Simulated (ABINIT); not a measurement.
# Band-structure run, with input and output: GaSe (part 1 of 3)

The run: band-structure run of GaSe (R3m, 4 atoms in the cell). Method and program: Kohn-Sham DFT of a periodic cell, PBEsol, JTH PAW PBE v2.0, no spin polarisation (ABINIT 10.8.3).

The structure derives from a Materials Project entry.

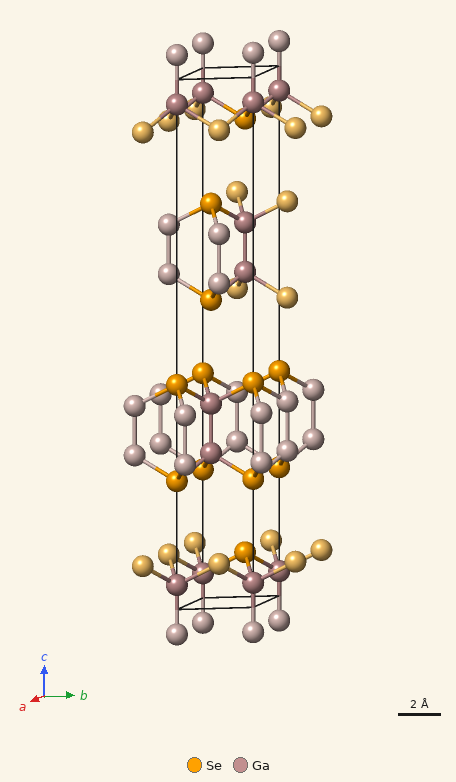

*The structure (ball-and-stick view of the cell 3 times as large as that of the calculation, set on its symmetry axes, seen slightly off an axis; neighbours outside the cell are drawn fainter). An atom can appear more than once, as a periodic image.*

### The input
```
# Datasets: ground state, then fixed potential
ndtset 2

# Pseudopotentials
pp_dirpath "./"
pseudos "Se.GGA_PBE-JTH.xml, Ga.GGA_PBE-JTH.xml"

# Structure
acell 3*1.0
rprim
     3.5660837737     2.0588794267    16.4494964066
    -3.5660837737     2.0588794267    16.4494964066
     0.0000000000    -4.1177588534    16.4494964066
ntypat 2
znucl 34 31
natom 4
typat 1 1 2 2
xcart
     0.0000000000     0.0000000000    28.4234797934
     0.0000000000     0.0000000000    37.3899867831
     0.0000000000     0.0000000000    47.0557347234
     0.0000000000     0.0000000000     2.3101725392

# Plane-wave basis
ecut 17.0
pawecutdg 34.0
pawxcdev 0

# Exchange and correlation
ixc -116133

# Bands and occupations
occopt 3
tsmear 0.05 eV

# SCF cycle
nstep 100

# Output
iomode 3
prtwf 0
prteig 0
prtebands 0
prtden1 1

# Dataset 1
kptopt1 1
ngkpt1 8 8 8
nshiftk1 1
shiftk1 0.0 0.0 0.0
nband1 23
tolvrs1 1.0e-9

# Dataset 2: bands along G-L-B1
iscf2 -2
getden2 1
nband2 29
nbdbuf2 4
tolwfr2 1.0e-11
kptopt2 -2
ndivsm2 8
prteig2 1
kptbounds2
     0.0000000000     0.0000000000     0.0000000000
     0.5000000000     0.0000000000     0.0000000000
     0.5000000000     0.1771106304    -0.1771106304
```

Machine: 1 thread of Intel Xeon (Granite Rapids), 192 GiB of memory available, shared host.

Launched with:
```bash
abinit run.abi > log 2>&1
```

### Log
```
.Version 10.8.3 of ABINIT
 DATASET    1 : space group R3 m (#160); Bravais hR (rhombohedral)
================================================================================
 Values of the parameters that define the memory need for DATASET  1.
     intxc =       0    ionmov =       0      iscf =      17    lmnmax =      18
     lnmax =       6     mgfft =      64  mpssoang =       3    mqgrid =    3001
     natom =       4  nloc_mem =       2    nspden =       1   nspinor =       1
    nsppol =       1      nsym =       6    n1xccc =       1    ntypat =       2
    occopt =       3   xclevel =       2
       mpw =        2482          nfft =      262144          nkpt =          65
 PAW method is used; the additional fine FFT grid is defined by:
   mgfftf=        90    nfftf =    729000
================================================================================
================================================================================

 DATASET    2 : space group R3 m (#160); Bravais hR (rhombohedral)
================================================================================
 Values of the parameters that define the memory need for DATASET  2.
     intxc =       0    ionmov =       0      iscf =      -2    lmnmax =      18
     lnmax =       6     mgfft =      64  mpssoang =       3    mqgrid =    3001
     natom =       4  nloc_mem =       2    nspden =       1   nspinor =       1
    nsppol =       1      nsym =       6    n1xccc =       1    ntypat =       2
    occopt =       3   xclevel =       2
       mpw =        2470          nfft =      262144          nkpt =          22
 PAW method is used; the additional fine FFT grid is defined by:
   mgfftf=        90    nfftf =    729000
================================================================================
================================================================================

--------------------------------------------------------------------------------
------------- Echo of variables that govern the present computation ------------
--------------------------------------------------------------------------------
 -outvars: echo values of preprocessed input variables --------
            acell      1.0000000000E+00  1.0000000000E+00  1.0000000000E+00 Bohr
              amu      7.89600000E+01  6.97230000E+01
             ecut      1.70000000E+01 Hartree
           getden1          0
           getden2          1
             iscf1         17
             iscf2         -2
                       outvar_i_n : Printing only first  50 k-points.
              ixc     -116133
           jdtset        1    2
                       outvar_i_n : Printing only first  50 k-points.
           kptopt1          1
           kptopt2         -2
         kptrlatt        8    0    0      0    8    0      0    0    8
          kptrlen1     5.70573404E+01
          kptrlen2     3.00000000E+01
            natom           4
            nband1         23
            nband2         29
           nbdbuf1          0
           nbdbuf2          4
           ndtset           2
           ndivsm1          0
           ndivsm2          8
            ngfft          64      64      64
          ngfftdg          90      90      90
             nkpt1         65
             nkpt2         22
            nstep         100
             nsym           6
           ntypat           2
                       prtocc : prtvol=0, do not print more k-points.
           occopt           3
        pawecutdg      3.40000000E+01 Hartree
         pawxcdev           0
        prtebands           0
           prteig1          0
           prteig2          1
            prtwf           0
            rprim      3.5660837737E+00  2.0588794267E+00  1.6449496407E+01
                      -3.5660837737E+00  2.0588794267E+00  1.6449496407E+01
                       0.0000000000E+00 -4.1177588534E+00  1.6449496407E+01
           shiftk1     0.00000000E+00  0.00000000E+00  0.00000000E+00
           shiftk2     5.00000000E-01  5.00000000E-01  5.00000000E-01
          spgroup         160
           tolvrs1     1.00000000E-09
           tolvrs2     0.00000000E+00
           tolwfr1     0.00000000E+00
           tolwfr2     1.00000000E-11
           tsmear      1.83746611E-03 Hartree
            typat      1  1  2  2
           useylm           1
                       outvars : Printing only first  50 k-points.
           xangst     -1.1391008412E-16  3.8963007475E-18  1.5041057751E+01
                      -7.2149290462E-17 -1.1494924565E-18  1.9785928908E+01
                       1.6302204316E-17  1.0881125805E-17  2.4900822441E+01
                      -7.0475971236E-18  7.3005984854E-18  1.2224906602E+00
            xcart     -2.1525886196E-16  7.3629413170E-18  2.8423479793E+01
                      -1.3634239915E-16 -2.1722259265E-18  3.7389986783E+01
                       3.0806701406E-17  2.0562347713E-17  4.7055734723E+01
                      -1.3318028409E-17  1.3796131693E-17  2.3101725392E+00
             xred      5.7597467000E-01  5.7597467000E-01  5.7597467000E-01
                       7.5767237000E-01  7.5767237000E-01  7.5767237000E-01
                       9.5353952000E-01  9.5353952000E-01  9.5353952000E-01
                       4.6813440000E-02  4.6813440000E-02  4.6813440000E-02
            znucl       34.00000   31.00000

================================================================================

 chkinp: Checking input parameters for consistency, jdtset=   1.

 chkinp: Checking input parameters for consistency, jdtset=   2.

================================================================================
== DATASET  1 ==================================================================

--- !DatasetInfo
iteration_state: {dtset: 1, }
dimensions: {natom: 4, nkpt: 65, mband: 23, nsppol: 1, nspinor: 1, nspden: 1, mpw: 2482, }
cutoff_energies: {ecut:  17.0, pawecutdg:  34.0, }
electrons: {nelect:   3.80000000E+01, charge:   0.00000000E+00, occopt:   3.00000000E+00, tsmear:   1.83746611E-03, }
meta: {optdriver: 0, ionmov: 0, optcell: 0, iscf: 17, paral_kgb: 0, }
...

 Real(R)+Recip(G) space primitive vectors, cartesian coordinates (Bohr,Bohr^-1):
 R(1)=  3.5660838  2.0588794 16.4494964  G(1)=  0.1402098  0.0809502  0.0202640
 R(2)= -3.5660838  2.0588794 16.4494964  G(2)= -0.1402098  0.0809502  0.0202640
 R(3)=  0.0000000 -4.1177589 16.4494964  G(3)=  0.0000000 -0.1619004  0.0202640
 Unit cell volume ucvol=  7.2464669E+02 bohr^3
 Angles (23,13,12)=  2.42799649E+01  2.42799649E+01  2.42799649E+01 degrees

 Coarse grid specifications (used for wave-functions):

 getcut: wavevector=  0.0000  0.0000  0.0000  ngfft=  64  64  64
         ecut(hartree)=     17.000   => boxcut(ratio)=   2.03371

 Fine grid specifications (used for densities):

 getcut: wavevector=  0.0000  0.0000  0.0000  ngfft=  90  90  90
         ecut(hartree)=     34.000   => boxcut(ratio)=   2.02203

--- Pseudopotential description ------------------------------------------------
- pspini: atom type   1  psp file is ./Se.GGA_PBE-JTH.xml
 Pseudopotential format is: paw10
 basis_size (lnmax)=  4 (lmn_size=  8), orbitals=   0   0   1   1
 Spheres core radius: rc_sph= 2.21132333
 Shapefunction is BESSEL type: shapef(r,l)=aa(1,l)*jl(q(1,l)*r)+aa(2,l)*jl(q(2,l)*r)
 Radius for shape functions =  2.00656599
 Compensation charge density is not taken into account in XC energy/potential

- pspini: atom type   2  psp file is ./Ga.GGA_PBE-JTH.xml
 Pseudopotential format is: paw10
 basis_size (lnmax)=  6 (lmn_size= 18), orbitals=   0   0   1   1   2   2
 Spheres core radius: rc_sph= 2.10359248
 Shapefunction is BESSEL type: shapef(r,l)=aa(1,l)*jl(q(1,l)*r)+aa(2,l)*jl(q(2,l)*r)
 Radius for shape functions =  1.80829011
 Compensation charge density is not taken into account in XC energy/potential

   4.16576358E+03                                ecore*ucvol(ha*bohr**3)
--------------------------------------------------------------------------------

================================================================================

--- !BeginCycle
iteration_state: {dtset: 1, }
solver: {iscf: 17, nstep: 100, nline: 4, wfoptalg: 10, }
tolerances: {tolvrs: 1.00E-09, }
...

     iter   Etot(hartree)      deltaE(h)  residm     nres2
 ETOT  1  -177.30464396783    -1.773E+02 5.898E-02 1.394E+01
 ETOT  2  -177.36622906026    -6.159E-02 1.736E-02 1.923E+00
 ETOT  3  -177.36525329507     9.758E-04 4.977E-04 2.304E-01
 ETOT  4  -177.36522376978     2.953E-05 2.675E-04 2.835E-02
 ETOT  5  -177.36523931313    -1.554E-05 2.127E-04 8.543E-03
 ETOT  6  -177.36526297517    -2.366E-05 2.457E-04 3.329E-03
 ETOT  7  -177.36527252282    -9.548E-06 1.007E-04 5.609E-04
 ETOT  8  -177.36527513558    -2.613E-06 1.450E-04 3.155E-04
 ETOT  9  -177.36527683049    -1.695E-06 1.368E-04 7.540E-05
 ETOT 10  -177.36527746952    -6.390E-07 1.496E-04 2.388E-05
 ETOT 11  -177.36527754631    -7.679E-08 9.898E-05 4.870E-06
 ETOT 12  -177.36527755184    -5.531E-09 8.003E-05 1.550E-06
 ETOT 13  -177.36527755059     1.258E-09 4.302E-05 2.935E-07
 ETOT 14  -177.36527755064    -5.659E-11 3.003E-05 4.535E-08
 ETOT 15  -177.36527755074    -1.014E-10 1.494E-05 1.324E-08
 ETOT 16  -177.36527755075    -4.775E-12 9.858E-06 2.745E-09
 ETOT 17  -177.36527755075    -2.984E-12 4.809E-06 5.420E-10

 At SCF step   17       nres2   =  5.42E-10 < tolvrs=  1.00E-09 =>converged.

 Cartesian components of stress tensor (hartree/bohr^3)
  sigma(1 1)=  2.55208871E-05  sigma(3 2)=  0.00000000E+00
  sigma(2 2)=  2.55208870E-05  sigma(3 1)=  0.00000000E+00
  sigma(3 3)=  1.86270851E-06  sigma(2 1)=  0.00000000E+00

--- !ResultsGS
iteration_state: {dtset: 1, }
comment   : Summary of ground state results
lattice_vectors:
- [  3.5660838,   2.0588794,  16.4494964, ]
- [ -3.5660838,   2.0588794,  16.4494964, ]
- [  0.0000000,  -4.1177589,  16.4494964, ]
lattice_lengths: [  16.95706,   16.95706,   16.95706, ]
lattice_angles: [ 24.280,  24.280,  24.280, ] # degrees, (23, 13, 12)
lattice_volume:   7.2464669E+02
convergence: {deltae: -2.984E-12, res2:  5.420E-10, residm:  4.809E-06, diffor: null, }
etotal    :  -1.77365278E+02
entropy   :   0.00000000E+00
fermie    :   5.93441951E-02
cartesian_stress_tensor: # hartree/bohr^3
- [  2.55208871E-05,   0.00000000E+00,   0.00000000E+00, ]
- [  0.00000000E+00,   2.55208870E-05,   0.00000000E+00, ]
- [  0.00000000E+00,   0.00000000E+00,   1.86270851E-06, ]
pressure_GPa:  -5.1883E-01
xred      :
- [  5.7597E-01,   5.7597E-01,   5.7597E-01, Se]
- [  7.5767E-01,   7.5767E-01,   7.5767E-01, Se]
- [  9.5354E-01,   9.5354E-01,   9.5354E-01, Ga]
- [  4.6813E-02,   4.6813E-02,   4.6813E-02, Ga]
cartesian_forces: # hartree/bohr
- [  2.31358780E-19,   2.57125076E-19,  -1.24453789E-03, ]
- [ -2.08657639E-20,  -9.97997234E-19,   1.40522028E-03, ]
- [ -2.07761473E-19,  -2.82664598E-19,   1.19660054E-03, ]
- [ -2.73154341E-21,   1.02353676E-18,  -1.35728292E-03, ]
force_length_stats: {min:   1.19660054E-03, max:   1.40522028E-03, mean:   1.30091041E-03, }
...

 Integrated electronic density in atomic spheres:
 ------------------------------------------------
 Atom  Sphere_radius  Integrated_density
    1        2.21132          3.95894410
    2        2.21132          3.95687930
    3        2.10359         11.03352436
    4        2.10359         11.03501941

================================================================================

 ----iterations are completed or convergence reached----

 Mean square residual over all n,k,spin=   10.203E-09; max=  48.094E-07
 reduced coordinates (array xred) for    4 atoms
       0.575974670001      0.575974670001      0.575974670001
       0.757672370000      0.757672370000      0.757672370000
       0.953539520001      0.953539520001      0.953539520001
       0.046813440000      0.046813440000      0.046813440000
 rms dE/dt=  2.1444E-02; max dE/dt=  2.2449E-02; dE/dt below (all hartree)
    1       0.020594111437      0.020594111437      0.020594111437
    2      -0.022993076048     -0.022993076048     -0.022993076048
    3      -0.019561386359     -0.019561386359     -0.019561386359
    4       0.022448710375      0.022448710375      0.022448710375

 cartesian coordinates (angstrom) at end:
    1     -0.00000000000000     0.00000000000000    15.04105775102516
    2     -0.00000000000000    -0.00000000000000    19.78592890815789
    3      0.00000000000000     0.00000000000000    24.90082244102726
    4     -0.00000000000000     0.00000000000000     1.22249066016921

 cartesian forces (hartree/bohr) at end:
    1      0.00000000000000     0.00000000000000    -0.00124453789220
    2     -0.00000000000000    -0.00000000000000     0.00140522027713
    3     -0.00000000000000    -0.00000000000000     0.00119660053558
    4     -0.00000000000000     0.00000000000000    -0.00135728292051
 frms,max,avg= 7.5263915E-04 1.4052203E-03   0.000E+00  0.000E+00 -7.422E-06 h/b

 cartesian forces (eV/Angstrom) at end:
    1      0.00000000000000     0.00000000000000    -0.06399671151283
    2     -0.00000000000000    -0.00000000000000     0.07225933195889
    3     -0.00000000000000    -0.00000000000000     0.06153167352444
    4     -0.00000000000000     0.00000000000000    -0.06979429397050
 frms,max,avg= 3.8702261E-02 7.2259332E-02   0.000E+00  0.000E+00 -3.817E-04 e/A
 length scales=  1.000000000000  1.000000000000  1.000000000000 bohr
              =  0.529177210544  0.529177210544  0.529177210544 angstroms
 Fermi (or HOMO) energy (hartree) =   0.05934   Average Vxc (hartree)=  -0.31689
 Eigenvalues (hartree) for nkpt=  65  k points:
 kpt#   1, nband= 23, wtk=  0.00195, kpt=  0.0000  0.0000  0.0000 (reduced coord)
  -0.50704   -0.50226   -0.50226   -0.50000   -0.50000   -0.49994   -0.49994   -0.49468
  -0.49420   -0.49420   -0.47245   -0.46183   -0.20650   -0.09449   -0.00304   -0.00304
   0.00101    0.00101    0.00134    0.10266    0.12484    0.19307    0.19307
      occupation numbers for kpt#   1
   2.00000    2.00000    2.00000    2.00000    2.00000    2.00000    2.00000    2.00000
   2.00000    2.00000    2.00000    2.00000    2.00000    2.00000    2.00000    2.00000
   2.00000    2.00000    2.00000    0.00000    0.00000    0.00000    0.00000
 prteigrs : prtvol=0 or 1, do not print more k-points.
```

Time and hardware: the PBEsol band structure behind this (4 atoms in its input) took 7.5 min of wall time on one thread of Intel Xeon 6975P-C (Granite Rapids). The machine was shared with other jobs, which can slow a run.
